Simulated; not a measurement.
**SrHgO2: a strain scan**

Computed with an electronic-structure code (DFT PBE, scalar-relativistic, plane waves, PAW, unless a step's input says otherwise).

## (1) The system as given

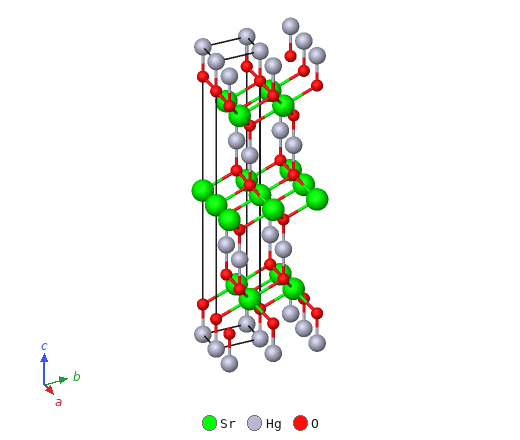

Start, viewed slightly off an axis; strontium green, mercury light grey, oxygen red. 2×2×1 cells are drawn. Atoms on the faces are drawn again on the opposite ones. The cell drawn here is the conventional one, which holds 3 of the cells typed in the input.

As a file:

```cif
data_structure
_symmetry_space_group_name_H-M 'P 1'
_symmetry_Int_Tables_number 1
_cell_length_a 6.7512
_cell_length_b 6.7512
_cell_length_c 6.7512
_cell_angle_alpha 33.117
_cell_angle_beta 33.117
_cell_angle_gamma 33.117
_cell_volume 81.75
loop_
_atom_site_label
_atom_site_type_symbol
_atom_site_fract_x
_atom_site_fract_y
_atom_site_fract_z
_atom_site_occupancy
Sr1 Sr 0.50000 0.50000 0.50000 1
Hg1 Hg 0.00000 0.00000 0.00000 1
O1 O 0.10368 0.10368 0.10368 1
O2 O 0.89632 0.89632 0.89632 1
```

It goes back to a database entry, which need not be the stable form.

No relaxation comes first: the listed cell is the starting point.

## (2) The reference: the undisturbed cell on the scan's mesh

File input.yaml:

```yaml
crystal:
  lattice:
    - [1.9240260904, 1.1108369812, 6.3751584282]
    - [-1.9240260904, 1.1108369812, 6.3751584282]
    - [0.0, -2.2216739625, 6.3751584282]
  atoms:
    - { symbol: Sr, position: [0.5, 0.5, 0.5] }
    - { symbol: Hg, position: [0.0, 0.0, 0.0] }
    - { symbol: O, position: [0.10367943, 0.10367943, 0.10367943] }
    - { symbol: O, position: [0.89632057, 0.89632057, 0.89632057] }
basis:
  ecutwfc: 420
kpoints:
  mp_grid: { grid: [9, 9, 9] }
hamiltonian:
  xc: pbe
scf:
  occupations: { method: gaussian, width: 0.05 }
output:
  forces: true
  stress: true
  eigenvalues: true
```

What time and memory should one allow on 1 thread of an Arm CPU, shared host?

About 6.9 s, with a peak of 0.42 GiB.
